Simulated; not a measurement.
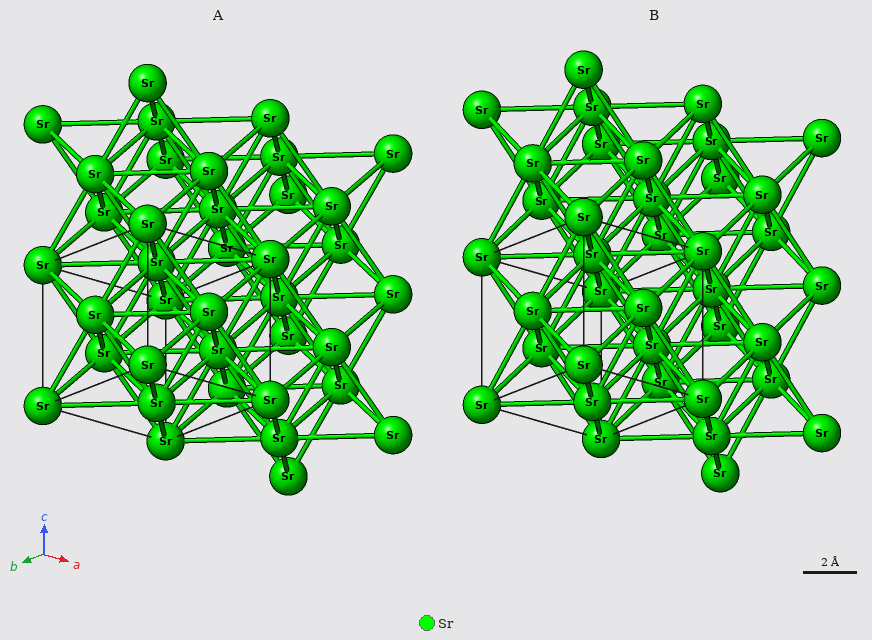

Two geometries of solid Sr (set up in Fm-3m): one is the relaxed structure, the other was perturbed away from it. The picture is a ball-and-stick view of the conventional cell (2 times the calculation's cell), repeated 2 × 1 × 2 with one cell outlined, seen from a free direction. Lengths and directions refer to the drawn axes.

Method: DFT PBEsol, scalar-relativistic, plane waves, PAW. Set-up: plane-wave cutoff 420 eV; k-point mesh 12 × 12 × 10; occupations gaussian; smearing width 0.1 eV; no spin polarisation.

Q: Which one is perturbed?

A: Structure A is the perturbed one. Biaxial strain in the a–b plane, +3.0 %, is applied. The c axis and the atoms are relaxed. Energy change: +2.2 meV per atom. It is metallic before and after. The drawn cell changes as follows: a = b 5.916 → 6.093 Å (+3.0 %), c 5.916 → 5.647 Å (−4.5 %); the volume changes by +1.3 %. The atoms keep their places relative to the cell (all moves are under 0.005 Å). Among the bonded contacts that change: Sr–Sr 4.183 → 4.154 to 4.309 Å. The space group (tolerance 0.01 Å) goes from Fm-3m (No. 225) to I4/mmm (No. 139).

Wall time of the runs with 2 atoms in the input, where recorded: PBEsol single point, 12 s on one thread of Arm Neoverse V1; PBEsol cell relaxation, 40 s on one thread of Intel Xeon Platinum 8488C (Sapphire Rapids). Each time covers all that its run computed. The hosts were shared with other jobs. The program was a development build.
